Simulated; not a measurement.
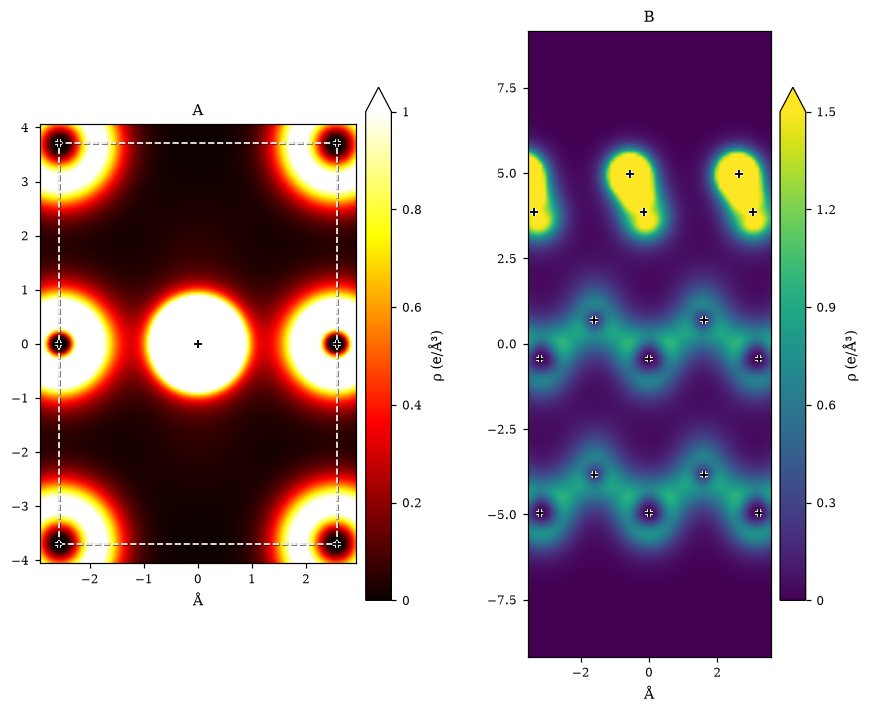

The valence charge density (pseudo) of 2 systems, each on a plane through atoms (crosses mark nuclei in the plane).

Computed with DFT r2SCAN, scalar-relativistic, plane waves, PAW.

System 1: B₄P₄CO (slab), the (010) plane of the calculation cell, a cut from vacuum to vacuum. 

System 2: CsCdCl₃, the (011) plane of the conventional cell. Space group P4/mmm; changed on purpose from its base cell (biaxial strain in the a-b plane, c and atoms relaxed: -2.0 %).

```
Cs Cd Cl
1.0
     5.15216    0.00000    0.00000
     0.00000    5.15216    0.00000
     0.00000    0.00000    5.33404
Cs Cd Cl
1 1 3
Cartesian
  0.0000 0.0000 0.0000
  2.5761 2.5761 2.6670
  0.0000 2.5761 2.6670
  2.5761 0.0000 2.6670
  2.5761 2.5761 0.0000
```

### Match each panel to its system.

Panel A is system 2, CsCdCl₃: the plane holds Cs, Cd and Cl. Cd–Cl (2.58 Å): ρ at the midpoint is about 0.33 e/Å³. Panel B is system 1, B₄P₄CO: the plane holds P, B, C and O. C–O (1.18 Å): ρ is about 3.7 e/Å³ halfway.

Wall-clock times: r2SCAN cell relaxation (5 atoms), 95 s on one thread; r2SCAN relaxation (10 atoms), 5.9 min on 2 threads. They ran on Intel Xeon Platinum 8259CL (Skylake/Cascade Lake). The times give a sense of scale, and aren't a controlled comparison. The hosts were shared, and the program was a development build.
